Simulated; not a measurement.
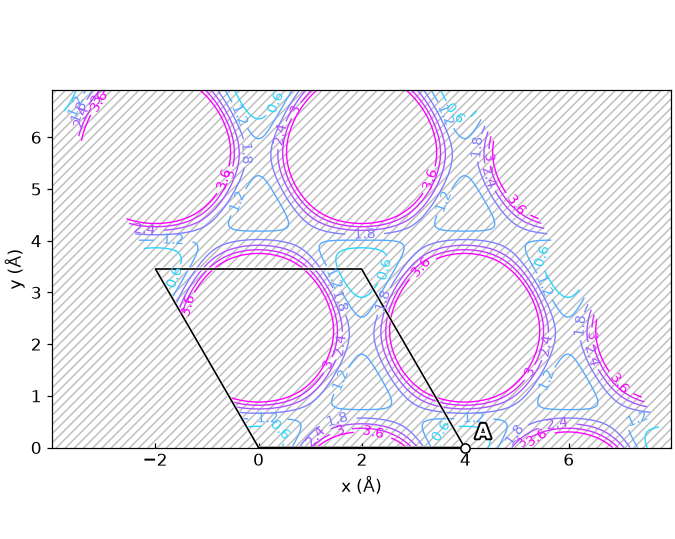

TiSb (P6_3/mmc, No. 194; 8 atoms in the cell). 
- Gamma surface: rigid slide across a plane, one fault a cell; the plane is (0 0 1) of the conventional cell, and the faces at the cut hold Ti and Sb.
- Places are given modulo a cell vector. The map is drawn in real space over the plane of the slide.
- Nothing is relaxed (rigid halves, spacing across the cut fixed).
- The grid has 9 × 9 points; 17 points were computed and 57 follow by symmetry. At 7 points there is no value (left out of the scan, as a rule where atoms come close).
- All energies are given in J/m² relative to the lowest grid point.
- These are results of DFT PBEsol, scalar-relativistic, plane waves, PAW, not measurements. Settings: cutoff 520 eV, k-mesh 11×11×3 in the order of the run's cell vectors, gaussian smearing 0.15 eV, no spin polarisation.

Drawn: contour lines labelled in J/m² (none above 3.6), the outline of one cell of the 2 × 2 shown, hatched blanks where no value was computed, the point A. Between grid points the surface is interpolated.

### Find the lowest pass out of the well at A.

The easiest path leads from the well at (0/9, 0/9) of the cell vectors to the well at (6/9, 3/9) of the cell vectors, about 0.7 J/m² higher. Its highest point lies about 1.4 J/m² above the bottom of the first well on the interpolated surface, at about (0.82, 0.18) of the cell vectors. Seen from the upper well the barrier is about 0.7 J/m². The start is the relaxed structure and all else is held, so a fully relaxed path at this level can only be lower.

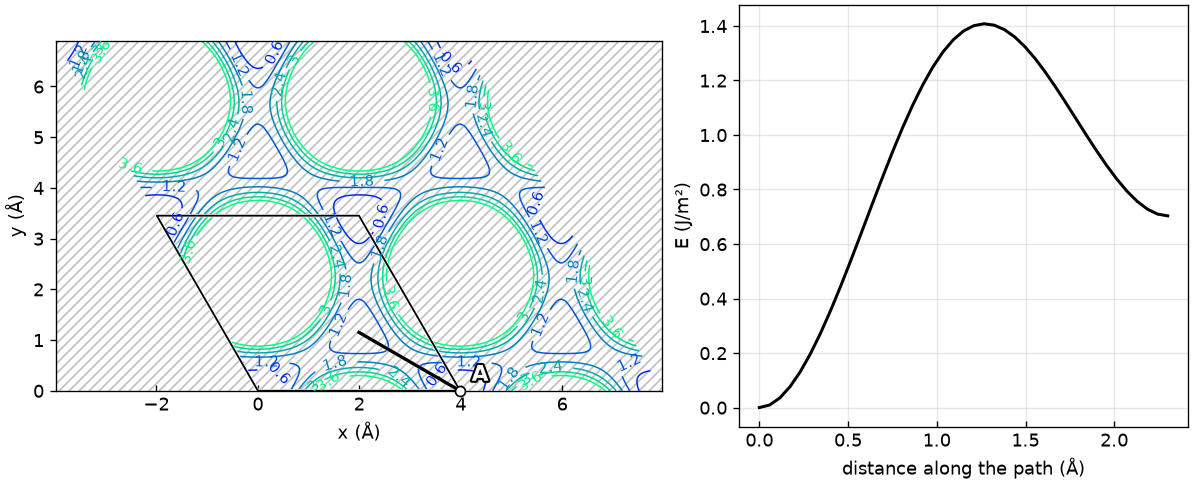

In the figure: contour lines labelled in J/m² (none above 3.6), a line along the lowest path, the outline of one cell of the 2 × 2 shown, hatched blanks where no value was computed, the energy along the path at the right. Between grid points the surface is interpolated.

Run time: the run behind this (8 atoms in its input) took 17 min on 4 threads of Arm Neoverse V1. The command was `dft run input.yaml --threads 4 --pin off --max-ram 8192MiB --backend cpu --events-out ev --progress --plain --runs-dir out`. The host was shared with other jobs. The program was a development build.
